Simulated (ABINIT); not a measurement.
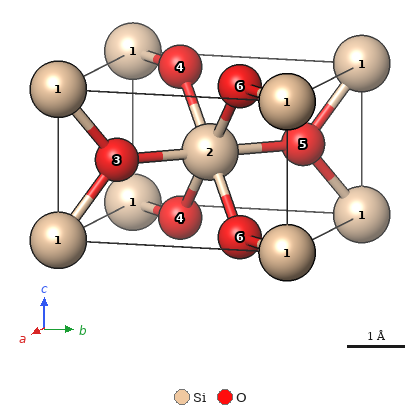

Fig. 1: The structure (ball-and-stick view of the cell of the calculation, seen slightly off an axis; atoms are numbered from 1 in the order of the input). An atom can appear more than once, as a periodic image. Near neighbours in the periodic cell (some may lie outside the picture): Si has 6 O at 1.78 to 1.84 Å; O has 3 Si at 1.78 to 1.84 Å.

# Single-point calculation of SiO₂

SiO₂ (P4₂/mnm, 6 atoms in the cell), computed with Kohn-Sham DFT of a periodic cell, LDA, PseudoDojo NC SR LDA v0.4.1 standard, no spin polarisation (ABINIT 10.8.3).

The structure derives from a Materials Project entry.

Input:
```
# Pseudopotentials
pp_dirpath "./"
pseudos "Si.upf, O.upf"

# Structure
acell 7.9995300493 7.9995300493 5.089967868
rprim
     1.0000000000     0.0000000000     0.0000000000
     0.0000000000     1.0000000000     0.0000000000
     0.0000000000     0.0000000000     1.0000000000
ntypat 2
znucl 14 8
natom 6
typat 1 1 2 2 2 2
xred
     0.0000000000     0.0000000000     0.0000000000
     0.5000000000     0.5000000000     0.5000000000
     0.8068390000     0.1931610000     0.5000000000
     0.3068390000     0.3068390000     0.0000000000
     0.1931610000     0.8068390000     0.5000000000
     0.6931610000     0.6931610000     0.0000000000

# Plane-wave basis
ecut 35.0

# k points
kptopt 1
ngkpt 4 4 8
nshiftk 1
shiftk 0.0 0.0 0.0

# Exchange and correlation
ixc 7

# Bands and occupations
nband 20
occopt 3
tsmear 0.05 eV

# SCF cycle
nstep 100
tolvrs 1.0e-10

# Output
iomode 3
prtwf 0
prtden 0
prteig 0
prtebands 0
enunit 1
```

Command:
```bash
abinit run.abi > log 2>&1
```

Output:
```
.Version 10.8.3 of ABINIT
 Symmetries : space group P4_2/m n m (#136); Bravais tP (primitive tetrag.)
================================================================================
 Values of the parameters that define the memory need of the present run
     intxc =       0    ionmov =       0      iscf =       7    lmnmax =       6
     lnmax =       6     mgfft =      45  mpssoang =       3    mqgrid =    3001
     natom =       6  nloc_mem =       1    nspden =       1   nspinor =       1
    nsppol =       1      nsym =      16    n1xccc =    2501    ntypat =       2
    occopt =       3   xclevel =       1
       mpw =        3236          nfft =       60750          nkpt =          30
================================================================================
================================================================================

--------------------------------------------------------------------------------
------------- Echo of variables that govern the present computation ------------
--------------------------------------------------------------------------------
 -outvars: echo values of preprocessed input variables --------
            acell      7.9995300493E+00  7.9995300493E+00  5.0899678680E+00 Bohr
              amu      2.80855000E+01  1.59994000E+01
             ecut      3.50000000E+01 Hartree
           enunit           1
              ixc           7
         kptrlatt        4    0    0      0    4    0      0    0    8
          kptrlen      3.19981202E+01
            natom           6
            nband          20
            ngfft          45      45      30
             nkpt          30
            nstep         100
             nsym          16
           ntypat           2
           occopt           3
           prtden           0
        prtebands           0
           prteig           0
            prtwf           0
          spgroup         136
           tolvrs      1.00000000E-10
           tsmear      1.83746611E-03 Hartree
            typat      1  1  2  2  2  2
           xangst      0.0000000000E+00  0.0000000000E+00  0.0000000000E+00
                       2.1165844986E+00  2.1165844986E+00  1.3467474991E+00
                       3.4154858405E+00  8.1768315666E-01  1.3467474991E+00
                       1.2989013419E+00  1.2989013419E+00  0.0000000000E+00
                       8.1768315666E-01  3.4154858405E+00  1.3467474991E+00
                       2.9342676552E+00  2.9342676552E+00  0.0000000000E+00
            xcart      0.0000000000E+00  0.0000000000E+00  0.0000000000E+00
                       3.9997650246E+00  3.9997650246E+00  2.5449839340E+00
                       6.4543328254E+00  1.5451972239E+00  2.5449839340E+00
                       2.4545678008E+00  2.4545678008E+00  0.0000000000E+00
                       1.5451972239E+00  6.4543328254E+00  2.5449839340E+00
                       5.5449622485E+00  5.5449622485E+00  0.0000000000E+00
             xred      0.0000000000E+00  0.0000000000E+00  0.0000000000E+00
                       5.0000000000E-01  5.0000000000E-01  5.0000000000E-01
                       8.0683900000E-01  1.9316100000E-01  5.0000000000E-01
                       3.0683900000E-01  3.0683900000E-01  0.0000000000E+00
                       1.9316100000E-01  8.0683900000E-01  5.0000000000E-01
                       6.9316100000E-01  6.9316100000E-01  0.0000000000E+00
            znucl       14.00000    8.00000

================================================================================

 chkinp: Checking input parameters for consistency.

================================================================================
== DATASET  1 ==================================================================

--- !DatasetInfo
iteration_state: {dtset: 1, }
dimensions: {natom: 6, nkpt: 30, mband: 20, nsppol: 1, nspinor: 1, nspden: 1, mpw: 3236, }
cutoff_energies: {ecut:  35.0, pawecutdg:  -1.0, }
electrons: {nelect:   3.20000000E+01, charge:   0.00000000E+00, occopt:   3.00000000E+00, tsmear:   1.83746611E-03, }
meta: {optdriver: 0, ionmov: 0, optcell: 0, iscf: 7, paral_kgb: 0, }
...

 Exchange-correlation functional for the present dataset will be:
  LDA: Perdew-Wang 92 LSD fit to Ceperley-Alder data - ixc=7
  J.P.Perdew and Y.Wang, PRB 45, 13244 (1992)

 Real(R)+Recip(G) space primitive vectors, cartesian coordinates (Bohr,Bohr^-1):
 R(1)=  7.9995300  0.0000000  0.0000000  G(1)=  0.1250073  0.0000000  0.0000000
 R(2)=  0.0000000  7.9995300  0.0000000  G(2)=  0.0000000  0.1250073  0.0000000
 R(3)=  0.0000000  0.0000000  5.0899679  G(3)=  0.0000000  0.0000000  0.1964649
 Unit cell volume ucvol=  3.2571967E+02 bohr^3
 Angles (23,13,12)=  9.00000000E+01  9.00000000E+01  9.00000000E+01 degrees

 getcut: wavevector=  0.0000  0.0000  0.0000  ngfft=  45  45  30
         ecut(hartree)=     35.000   => boxcut(ratio)=   2.06533

--- Pseudopotential description ------------------------------------------------
- pspini: atom type   1  psp file is ./Si.upf
12 -1012 2 -1 1510                            pspcod,pspxc,lmax,lloc,mmax
     nproj     2     2     2

- pspini: atom type   2  psp file is ./O.upf
12 -1012 2 -1 926                             pspcod,pspxc,lmax,lloc,mmax
     nproj     2     2     1

   1.23015752E+03                                ecore*ucvol(ha*bohr**3)
--------------------------------------------------------------------------------

================================================================================

--- !BeginCycle
iteration_state: {dtset: 1, }
solver: {iscf: 7, nstep: 100, nline: 4, wfoptalg: 0, }
tolerances: {tolvrs: 1.00E-10, }
...

     iter   Etot(hartree)      deltaE(h)  residm     vres2
 ETOT  1  -74.566734838055    -7.457E+01 1.098E-01 5.411E+02
 ETOT  2  -74.651132912062    -8.440E-02 1.826E-02 4.348E+02
 ETOT  3  -74.865767358926    -2.146E-01 3.860E-02 1.659E+00
 ETOT  4  -74.866793339351    -1.026E-03 5.052E-03 3.684E-03
 ETOT  5  -74.866794926307    -1.587E-06 1.190E-03 1.747E-04
 ETOT  6  -74.866794956456    -3.015E-08 8.042E-04 3.112E-06
 ETOT  7  -74.866794957362    -9.066E-10 4.285E-04 2.481E-07
 ETOT  8  -74.866794957420    -5.795E-11 2.779E-04 3.458E-09
 ETOT  9  -74.866794957420     3.126E-13 1.382E-04 6.752E-11

 At SCF step    9       vres2   =  6.75E-11 < tolvrs=  1.00E-10 =>converged.

 Cartesian components of stress tensor (hartree/bohr^3)
  sigma(1 1)=  6.00709391E-04  sigma(3 2)=  0.00000000E+00
  sigma(2 2)=  6.00709391E-04  sigma(3 1)=  0.00000000E+00
  sigma(3 3)=  6.51302747E-04  sigma(2 1)=  0.00000000E+00

--- !ResultsGS
iteration_state: {dtset: 1, }
comment   : Summary of ground state results
lattice_vectors:
- [  7.9995300,   0.0000000,   0.0000000, ]
- [  0.0000000,   7.9995300,   0.0000000, ]
- [  0.0000000,   0.0000000,   5.0899679, ]
lattice_lengths: [   7.99953,    7.99953,    5.08997, ]
lattice_angles: [ 90.000,  90.000,  90.000, ] # degrees, (23, 13, 12)
lattice_volume:   3.2571967E+02
convergence: {deltae:  3.126E-13, res2:  6.752E-11, residm:  1.382E-04, diffor: null, }
etotal    :  -7.48667950E+01
entropy   :   0.00000000E+00
fermie    :   3.11762662E-01
cartesian_stress_tensor: # hartree/bohr^3
- [  6.00709391E-04,   0.00000000E+00,   0.00000000E+00, ]
- [  0.00000000E+00,   6.00709391E-04,   0.00000000E+00, ]
- [  0.00000000E+00,   0.00000000E+00,   6.51302747E-04, ]
pressure_GPa:  -1.8170E+01
xred      :
- [  0.0000E+00,   0.0000E+00,   0.0000E+00, Si]
- [  5.0000E-01,   5.0000E-01,   5.0000E-01, Si]
- [  8.0684E-01,   1.9316E-01,   5.0000E-01,  O]
- [  3.0684E-01,   3.0684E-01,   0.0000E+00,  O]
- [  1.9316E-01,   8.0684E-01,   5.0000E-01,  O]
- [  6.9316E-01,   6.9316E-01,   0.0000E+00,  O]
cartesian_forces: # hartree/bohr
- [  7.22801448E-20,   7.22801448E-20,  -0.00000000E+00, ]
- [  7.22801448E-20,   7.22801448E-20,  -0.00000000E+00, ]
- [  2.61833280E-03,  -2.61833280E-03,  -0.00000000E+00, ]
- [  2.61833280E-03,   2.61833280E-03,  -0.00000000E+00, ]
- [ -2.61833280E-03,   2.61833280E-03,  -0.00000000E+00, ]
- [ -2.61833280E-03,  -2.61833280E-03,  -0.00000000E+00, ]
force_length_stats: {min:   1.02219561E-19, max:   3.70288175E-03, mean:   2.46858783E-03, }
...

 Integrated electronic density in atomic spheres:
 ------------------------------------------------
 Atom  Sphere_radius  Integrated_density
    1        2.00000          1.99938017
    2        2.00000          1.99651722
    3        2.00000          6.50880280
    4        2.00000          6.50463335
    5        2.00000          6.50880280
    6        2.00000          6.50463335
================================================================================

 ----iterations are completed or convergence reached----

 Mean square residual over all n,k,spin=   74.360E-08; max=  13.820E-05
 reduced coordinates (array xred) for    6 atoms
       0.000000000000      0.000000000000      0.000000000000
       0.500000000000      0.500000000000      0.500000000000
       0.806839000000      0.193161000000      0.500000000000
       0.306839000000      0.306839000000      0.000000000000
       0.193161000000      0.806839000000      0.500000000000
       0.693161000000      0.693161000000      0.000000000000
 rms dE/dt=  1.3964E-02; max dE/dt=  2.0945E-02; dE/dt below (all hartree)
    1       0.000000000000      0.000000000000      0.000000000000
    2       0.000000000000      0.000000000000      0.000000000000
    3      -0.020945431887      0.020945431887      0.000000000000
    4      -0.020945431887     -0.020945431887      0.000000000000
    5       0.020945431887     -0.020945431887      0.000000000000
    6       0.020945431887      0.020945431887      0.000000000000

 cartesian coordinates (angstrom) at end:
    1      0.00000000000000     0.00000000000000     0.00000000000000
    2      2.11658449857574     2.11658449857574     1.34674749907342
    3      3.41548584049270     0.81768315665878     1.34674749907342
    4      1.29890134191696     1.29890134191696     0.00000000000000
    5      0.81768315665878     3.41548584049270     1.34674749907342
    6      2.93426765523452     2.93426765523452     0.00000000000000

 cartesian forces (hartree/bohr) at end:
    1      0.00000000000000     0.00000000000000    -0.00000000000000
    2      0.00000000000000     0.00000000000000    -0.00000000000000
    3      0.00261833279682    -0.00261833279682    -0.00000000000000
    4      0.00261833279682     0.00261833279682    -0.00000000000000
    5     -0.00261833279682     0.00261833279682    -0.00000000000000
    6     -0.00261833279682    -0.00261833279682    -0.00000000000000
 frms,max,avg= 1.7455552E-03 2.6183328E-03   0.000E+00  0.000E+00  0.000E+00 h/b

 cartesian forces (eV/Angstrom) at end:
    1      0.00000000000000     0.00000000000000    -0.00000000000000
    2      0.00000000000000     0.00000000000000    -0.00000000000000
    3      0.13464008584479    -0.13464008584479    -0.00000000000000
    4      0.13464008584479     0.13464008584479    -0.00000000000000
    5     -0.13464008584479     0.13464008584479    -0.00000000000000
    6     -0.13464008584479    -0.13464008584479    -0.00000000000000
 frms,max,avg= 8.9760057E-02 1.3464009E-01   0.000E+00  0.000E+00  0.000E+00 e/A
 length scales=  7.999530049300  7.999530049300  5.089967868000 bohr
              =  4.233168997151  4.233168997151  2.693494998147 angstroms
 Fermi (or HOMO) energy (eV) =   8.48349   Average Vxc (eV)= -12.47091
 Eigenvalues (   eV  ) for nkpt=  30  k points:
 kpt#   1, nband= 20, wtk=  0.00781, kpt=  0.0000  0.0000  0.0000 (reduced coord)
 -15.49429  -11.91849  -11.91849  -11.75621   -4.14425    0.19112    0.19112    0.43897
   1.20023    1.45623    3.39917    3.39917    3.93239    5.60679    5.60679    6.47940
  11.53375   12.84088   14.62950   14.62950
 prteigrs : prtvol=0 or 1, do not print more k-points.

--- !EnergyTerms
iteration_state     : {dtset: 1, }
comment             : Components of total free energy in Hartree
kinetic             :  4.89065768746300E+01
hartree             :  1.57895014501071E+01
xc                  : -2.00579417540184E+01
Ewald energy        : -6.31235862504381E+01
psp_core            :  3.77673695997030E+00
local_psp           : -4.99797821684384E+01
non_local_psp       : -1.01783000692323E+01
internal            : -7.48667949574198E+01
'-kT*entropy'       :  2.50654162397077E-15
total_energy        : -7.48667949574198E+01
total_energy_eV     : -2.03722927458501E+03
band_energy         : -2.14679868130516E+00
...

 Cartesian components of stress tensor (hartree/bohr^3)
  sigma(1 1)=  6.00709391E-04  sigma(3 2)=  0.00000000E+00
  sigma(2 2)=  6.00709391E-04  sigma(3 1)=  0.00000000E+00
  sigma(3 3)=  6.51302747E-04  sigma(2 1)=  0.00000000E+00

-Cartesian components of stress tensor (GPa)         [Pressure= -1.8170E+01 GPa]
- sigma(1 1)=  1.76734804E+01  sigma(3 2)=  0.00000000E+00
- sigma(2 2)=  1.76734804E+01  sigma(3 1)=  0.00000000E+00
- sigma(3 3)=  1.91619884E+01  sigma(2 1)=  0.00000000E+00

== END DATASET(S) ==============================================================
================================================================================

 -outvars: echo values of variables after computation  --------
            acell      7.9995300493E+00  7.9995300493E+00  5.0899678680E+00 Bohr
           etotal     -7.4866794957E+01
            fcart      7.2280144832E-20  7.2280144832E-20 -0.0000000000E+00
                       7.2280144832E-20  7.2280144832E-20 -0.0000000000E+00
                       2.6183327968E-03 -2.6183327968E-03 -0.0000000000E+00
                       2.6183327968E-03  2.6183327968E-03 -0.0000000000E+00
                      -2.6183327968E-03  2.6183327968E-03 -0.0000000000E+00
                      -2.6183327968E-03 -2.6183327968E-03 -0.0000000000E+00
           strten      6.0070939069E-04  6.0070939069E-04  6.5130274709E-04
                       0.0000000000E+00  0.0000000000E+00  0.0000000000E+00
           xangst      0.0000000000E+00  0.0000000000E+00  0.0000000000E+00
                       2.1165844986E+00  2.1165844986E+00  1.3467474991E+00
                       3.4154858405E+00  8.1768315666E-01  1.3467474991E+00
                       1.2989013419E+00  1.2989013419E+00  0.0000000000E+00
                       8.1768315666E-01  3.4154858405E+00  1.3467474991E+00
                       2.9342676552E+00  2.9342676552E+00  0.0000000000E+00
             xred      0.0000000000E+00  0.0000000000E+00  0.0000000000E+00
                       5.0000000000E-01  5.0000000000E-01  5.0000000000E-01
                       8.0683900000E-01  1.9316100000E-01  5.0000000000E-01
                       3.0683900000E-01  3.0683900000E-01  0.0000000000E+00
                       1.9316100000E-01  8.0683900000E-01  5.0000000000E-01
                       6.9316100000E-01  6.9316100000E-01  0.0000000000E+00
 Calculation completed.
```

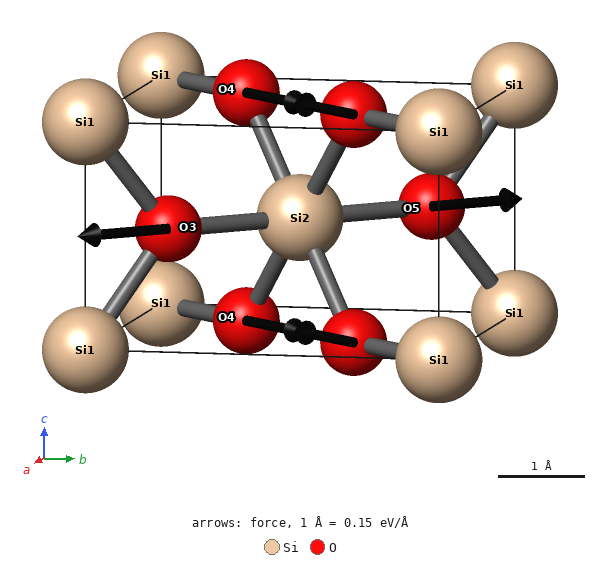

Fig. 2: Forces on the atoms as black arrows (ball-and-stick view of the cell of the calculation, seen at an oblique angle; atoms are numbered from 1 in the order of the input). The largest act on all 4 O atoms (0.19 eV/Å). The geometry is not a stationary point of this energy.

Results in brief:

```tsv
quantity	value
outcome	converged
space group (tolerance 0.01 Å)	P4₂/mnm (136)
electrons treated	32
free energy	−2037.2293 eV
Fermi energy	8.483 eV
gap on the k-point mesh	5.05 eV
pressure	−18.17 GPa
largest force (length of the vector)	0.190 eV/Å
hardware	1 thread of Arm Neoverse V2, 24 GiB of memory available, shared host
wall time	45 s
peak memory	0.09 GiB
```

Points of doubt noted for this run: cutoff too low for stress. The cell is under a tension of 18.2 GPa at this level, so it is not at its volume of zero pressure.
